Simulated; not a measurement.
```cif
data_structure
_symmetry_space_group_name_H-M 'P 1'
_symmetry_Int_Tables_number 1
_cell_length_a 3.3620
_cell_length_b 3.3620
_cell_length_c 12.9830
_cell_angle_alpha 90.000
_cell_angle_beta 90.000
_cell_angle_gamma 90.000
_cell_volume 146.75
loop_
_atom_site_label
_atom_site_type_symbol
_atom_site_fract_x
_atom_site_fract_y
_atom_site_fract_z
_atom_site_occupancy
Bi1 Bi 0.50000 0.50000 0.13700 1
Bi2 Bi 0.00000 0.00000 0.63700 1
Bi3 Bi 0.00000 0.00000 0.36300 1
Bi4 Bi 0.50000 0.50000 0.86300 1
Pd1 Pd 0.00000 0.00000 0.00000 1
Pd2 Pd 0.50000 0.50000 0.50000 1
```

Space group I4/mmm.

Method: Kohn-Sham DFT of a periodic cell, r2SCAN0, built-in PAW.

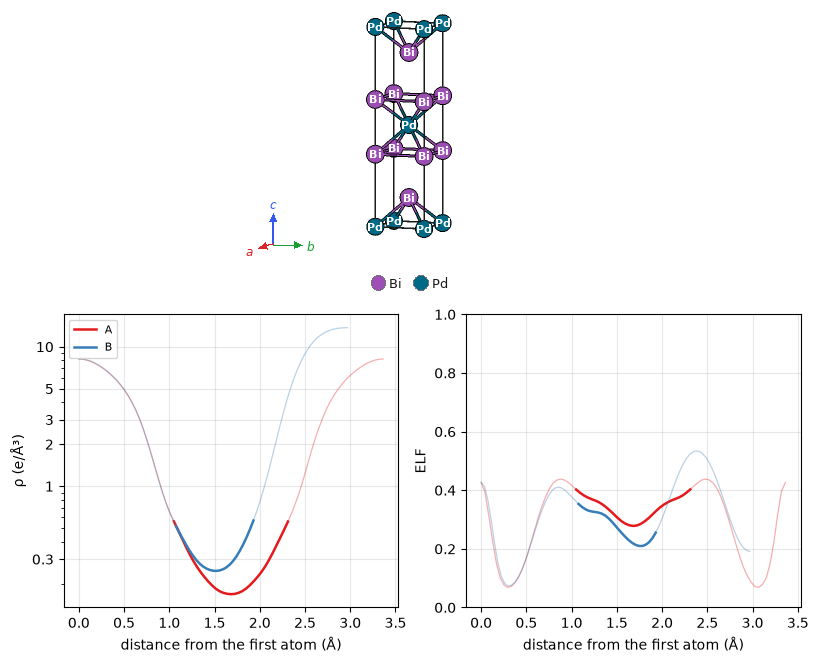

Bi$_{2}$Pd. Valence electron density and electron localisation function along straight lines between neighbouring atoms. Thin, pale parts lie inside the atomic spheres. The structure is drawn too.

In a PAW calculation such maps are meaningful between the atoms, not at the nuclei.

Which curve belongs to which contact (Bi–Bi and Bi–Pd)? The first atom named is at distance zero.

Answer. Curve A: Bi–Bi (3.36 Å): ρ at the midpoint is about 0.17 e/Å³; the ELF is about 0.30 at the midpoint (no localised pair shows between them). Curve B: Bi–Pd (2.97 Å): ρ at the midpoint is about 0.25 e/Å³; the ELF is about 0.30 at the midpoint (no localised pair shows between them).

Timing: a run of the r2SCAN0 single point behind this (3 atoms in its input) took 2.1 min of wall time on 2 threads of Intel Xeon Platinum 8488C (Sapphire Rapids), with a peak memory of 4.5 GiB. The command was `dft run input.yaml --threads 2 --pin off --max-ram 5632MiB --backend cpu --events-out ev --progress --plain --runs-dir out`. The host was shared with other jobs. The program was a development build.
